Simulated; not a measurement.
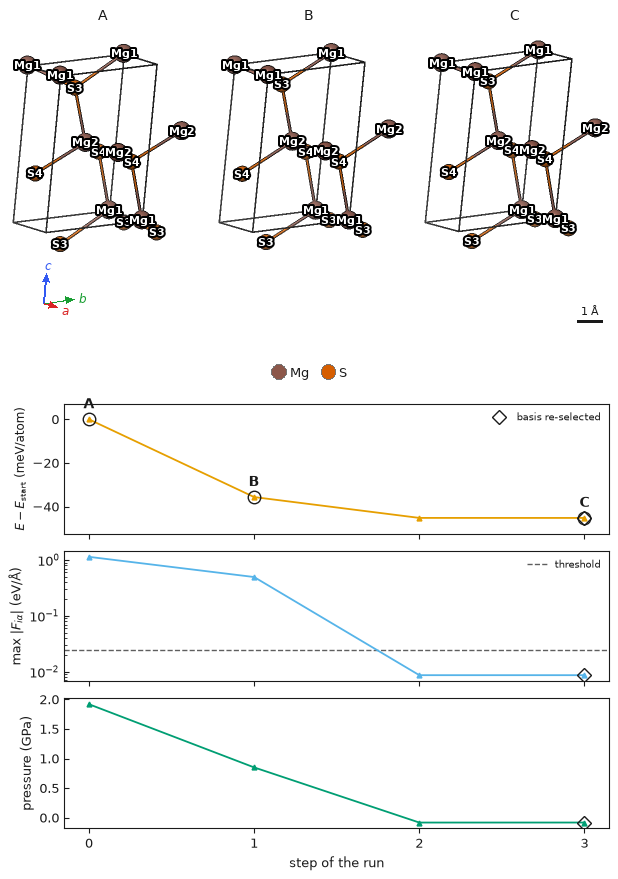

Frames of a relaxation of crystalline MgS (set up in P1) (coarse preliminary run), marked on the history of the run. A ball-and-stick model of the cell of the calculation, reduced to other axes, seen slightly off an axis. Lengths and directions refer to the drawn axes.

All numbers below come from DFT PBE, scalar-relativistic, plane waves, PAW.

Input file:
```yaml
crystal:
  lattice:
    - [0.0001650844, 2.8809479347, 2.770713823]
    - [2.8653522, 2.8802838084, 0.0008292107]
    - [-2.8247410728, 5.7191272788, -2.7281103169]
  atoms:
    - { symbol: Mg, position: [-0.0090470646, 0.0127846564, 1.0080946133] }
    - { symbol: Mg, position: [0.5009676049, 0.4882420321, 0.5056429869] }
    - { symbol: S, position: [0.3903928417, 0.3675414125, 0.8564236138] }
    - { symbol: S, position: [0.867686618, 0.881431899, 0.379838786] }
basis:
  ecutwfc: 420
kpoints:
  mp_grid: { grid: [6, 6, 6] }
hamiltonian:
  xc: pbe
scf:
  occupations: { method: gaussian, width: 0.1 }
  lower_state_search: "off"
output:
  forces: true
  stress: true
  eigenvalues: true
relax:
  adjacent_minimum: "off"
  f_tol: 0.025
  max_steps: 60
  cell: { stress_tol: 0.25 }
```

Run as
```bash
dft run input.yaml --threads 1 --pin off --max-ram 2560MiB --backend cpu --events-out ev --progress --plain --runs-dir out
```

**What happens along the run?**

The atom that moves furthest relative to the cell is S3 (0.13 Å along [1 −1 2]). By element the largest moves are S 0.13 Å, Mg 0.07 Å. The drawn cell changes as follows: a 3.985 → 4.024 Å (+1.0 %), b 3.997 → 4.023 Å (+0.6 %), c 6.802 → 6.967 Å (+2.4 %), α 75.0° → 73.7°, β 74.7° → 73.6°, γ 61.2° → 60.3°; the volume changes by +2.4 %. Some distances before and after: Mg2–S3 2.276 → 2.468 Å, Mg1–S3 2.609 → 2.470 Å, Mg2–S4 2.398 → 2.468 Å, Mg1–S4 2.411 → 2.468 Å. Bond angles that change, for instance: S3–Mg1–S3 103.1° → 109.1°, Mg1–S3–Mg1 103.1° → 109.1°, Mg1–S3–Mg2 115.9° → 110.0°. Within 0.06 Å the space group is P1 at the start and I-4m2 at the end; at a tighter tolerance it can be lower. Over 2 accepted moves (3 points after the start) the energy falls by 45.2 meV per atom. The largest force component goes from 1.1 to 0.0087 eV/Å. The pressure goes from 1.92 to −0.08 GPa. The SCF was repeated once at an unchanged geometry on a basis and grid sized afresh for the cell, which shifted the energy by less than 0.05 meV per atom at most. The run took 38 s on 1 thread of Intel(R) Xeon(R) 6975P-C (Granite Rapids), with other jobs on the host, peak memory 0.54 GiB. Energy changes below include the shifts from bases selected anew. From step 0 to 1: S3 moves most (0.09 Å), volume +1.0 %, energy −35.6 meV per atom. From step 1 to 3: Mg2 moves most (0.05 Å), volume +1.4 %, energy −9.6 meV per atom.
